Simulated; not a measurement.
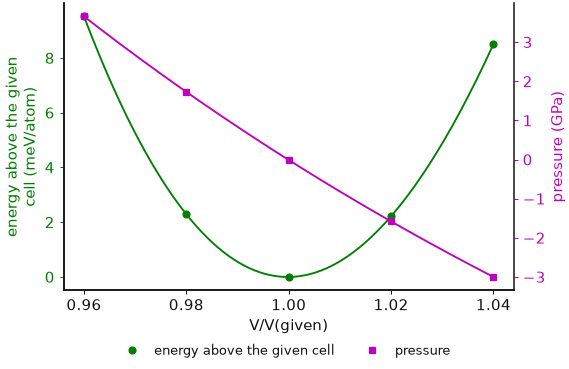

The plot gives the computed energy above the given cell and pressure against V/V(given) for GdTiGe, space group I4/mmm (No. 139).

Structure:
```xyz
6
Lattice="-2.0401 2.0401 7.8523 2.0401 -2.0401 7.8523 2.0401 2.0401 -7.8523" Properties=species:S:1:pos:R:3 pbc="T T T"
Gd    0.0000    0.0000    5.0987
Gd    0.0000    0.0000   10.6059
Ti    0.0000    2.0401    0.0000
Ti    2.0401    0.0000    0.0000
Ge    0.0000    0.0000    1.8824
Ge    0.0000    0.0000   13.8222
```

How it was computed, with an electronic-structure code: plane-wave density functional theory, PAW datasets, Gaussian smearing 0.05 eV: equation of state, the given zero-pressure cell scaled in volume with shape and atoms relaxed (as far as symmetry leaves them free). Level: rPW86-PBE with rVV10, collinear spin. Hubbard U_eff: Gd 6 eV. The state reached is ferromagnetic.

```json
{"setting": "exact exchange fraction", "value": "0"}
{"setting": "fraction rule", "value": "fixed"}
{"setting": "exchange screening", "value": "0 1/Å"}
{"setting": "wave cutoff", "value": "420 eV"}
{"setting": "k mesh", "value": "8×8×8"}
```

V(given) is 21.79 Å³/atom.

Q: Where does the curve of the energy above the given cell have its lowest point?

A: The lowest computed point is at V/V(given) 1.00 (0.00 meV/atom).

Q: What does the pressure do across the range?

A: It falls from 3.66 GPa at V/V(given) 0.96 to −3.00 GPa at 1.04, and changes sign near 1.00.

Limits of the calculation: filled bands differ between k-points; no spin-orbit coupling, which matters for these elements; state of the open shells carried from another run.

The computed values:

```
V/V(given)  energy above the given cell (meV/atom)  pressure (GPa)
      0.96                                    9.52            3.66
      0.98                                    2.29            1.73
      1.00                                    0.00           -0.01
      1.02                                    2.22           -1.58
      1.04                                    8.51           -3.00
```

Run times: 5 of the runs behind this (inputs of 6 atoms) took 68 to 85 s of wall time each (median 76 s), on 8 threads of Arm Neoverse V1. Launch command: `dft run input.yaml --threads 8 --pin off --max-ram 12288MiB --backend cpu --events-out ev --progress --plain --runs-dir out`. The hosts were shared with other jobs. The program was a development build.
